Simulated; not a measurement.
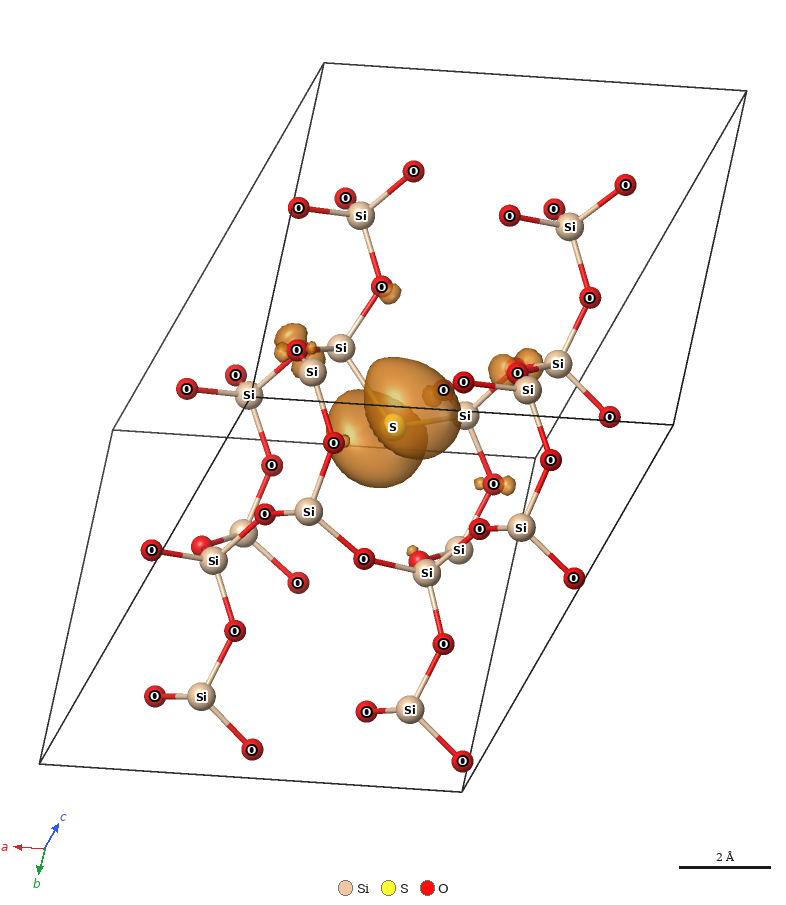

S on an oxygen site in SiO2 (48-site supercell, relaxed). Density of the Kohn–Sham states between −2.45 and −2.37 eV from the Fermi level (set midway between the highest filled and lowest empty level), scaled to one electron: orange surface at 0.02 1/Å³, in the supercell (defect at the centre) seen at an oblique angle.

Host space group I-42d; k mesh 2×2×2, Gaussian smearing of 0.05 eV; spin-polarised. The S atom has relaxed 0.8 Å away from where it was put; distances are from its end position. Periodic copies of the defect are only 9.5 Å apart, so its states may overlap. The defect started at one place with small seeded moments; other sites and spin states weren't tried.

The calculation used an electronic-structure code, DFT PBE, scalar-relativistic, plane waves, PAW.

Core electrons are frozen (PAW), so the fields are smoothed inside the atomic spheres.

### Describe this state.

The summed density of these states is localised: over 95 % of it stands above the even share that like atoms far from the site hold, and about 80 % lies on the three atoms within 2.5 Å of the site, out of 48. The largest shares are on the S atom at the site (80 %).
Shares are sums over atomic cells sized by the Bader volumes.
Projected on a minimal set of atomic orbitals, a measure other than the cells, its character is S 3p (80 %) and O 2p (15 %).
The window holds 2 spin-orbitals, filled.
The perfect supercell's gap on this k mesh is 6.0 eV (semilocal functionals narrow gaps, and a coarse mesh can miss the band edges).

Run times: 4 timed runs behind this (inputs of 48 atoms) needed 15 s to 6.8 min of wall time each, on 4 threads of Arm Neoverse N1. Launch command: `dft run input.yaml --threads 4 --pin off --max-ram 10240MiB --backend cpu --events-out ev --progress --plain --runs-dir out`. The hosts were shared, and the program was a development build.
